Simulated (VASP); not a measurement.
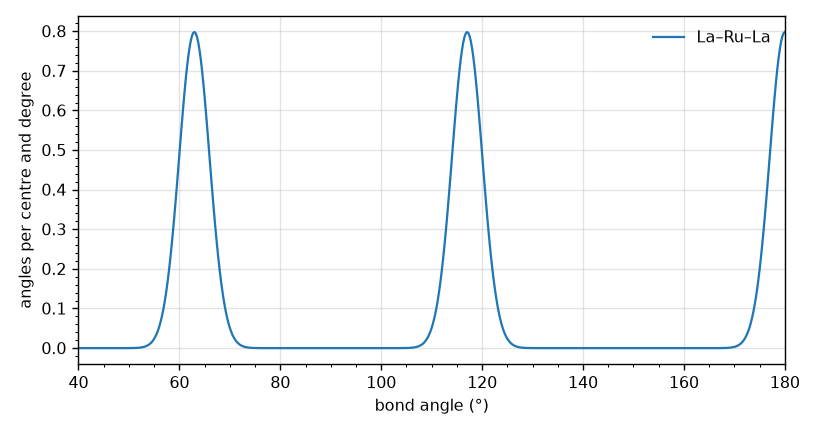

Bond-angle distributions computed from the structure of LaRu₂; each angle is a Gaussian of σ = 3.0°. Bonds counted: La–Ru up to 3.53 Å. It is based on coordinates from a relaxation with VASP Kohn-Sham DFT of a periodic cell, PBE with D3, VASP PAW PBE potentials, recommended in VASP 6.6.1.

Q: Where do the angles cluster?

A: La–Ru–La: 63° (6 per centre); 117° (6 per centre); 180° (3 per centre)

The structure has space group Fd-3m (No. 227); other forms of this composition would give other results.

Timing: the PBE+D3 cell relaxation behind this (6 atoms in its input) took 6.7 min on one MPI rank of AMD EPYC 9R45 (Zen 5). Command: `mpirun -np 1 vasp_std > vasp.out`. The host was shared with other jobs, which can slow a run.
